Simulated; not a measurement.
Read the following structure.

```yaml
crystal:
  lattice:
    - [5.18958, 0.00000, 0.00000]
    - [0.00000, 5.24208, 0.00000]
    - [-0.90437, 0.00000, 5.30167]
  atoms:
    - { symbol: Zr, position: [0.72423, 0.95621, 0.78997] }
    - { symbol: Zr, position: [0.72423, 0.54379, 0.28997] }
    - { symbol: Zr, position: [0.27577, 0.45621, 0.71003] }
    - { symbol: Zr, position: [0.27577, 0.04379, 0.21003] }
    - { symbol: O, position: [0.06498, 0.17365, 0.85000] }
    - { symbol: O, position: [0.06498, 0.32635, 0.35000] }
    - { symbol: O, position: [0.54902, 0.25675, 0.02447] }
    - { symbol: O, position: [0.45098, 0.75675, 0.47553] }
    - { symbol: O, position: [0.54902, 0.24325, 0.52447] }
    - { symbol: O, position: [0.45098, 0.74325, 0.97553] }
    - { symbol: O, position: [0.93502, 0.67365, 0.65000] }
    - { symbol: O, position: [0.93502, 0.82635, 0.15000] }
```

What would you see if this were drawn?

The stoichiometry is ZrO$_{2}$. Space group P2_1/c (No. 14), lattice primitive monoclinic. The cell comprises 4 formula units: 4 Zr, 8 O. Around each Zr lie seven O at 2.06 to 2.30 Å. O takes two kinds of site: 4e with three Zr at 2.06 to 2.17 Å; 4e with four Zr in a distorted tetrahedral arrangement at 2.17 to 2.30 Å. Some metal-metal contacts may not be counted. The bonds build a three-dimensional framework.

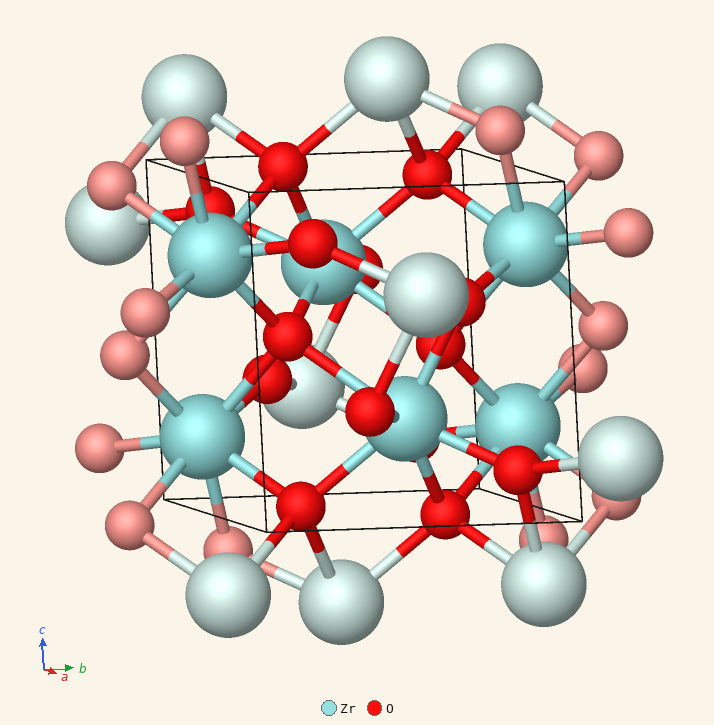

The figure gives a ball-and-stick picture of the atoms, viewed slightly off an axis. One conventional unit cell is framed, with atoms on its boundary repeated. Outside the box, the atoms bonded to those within are drawn, in fainter colours.

The structure was taken from a structure listed in the Materials Project. Earlier steps of the study may have refined or changed the cell and positions. It was the input of a calculation with the program.

Cost: the run behind this (12 atoms in its input) took 19 s of wall time on 8 threads of Arm Neoverse V1, with a peak memory of 0.83 GiB. Command: `dft run input.yaml --threads 8 --pin off --max-ram 16384MiB --backend cpu --events-out ev --progress --plain --runs-dir out`. The host was shared, and the program was a development build.
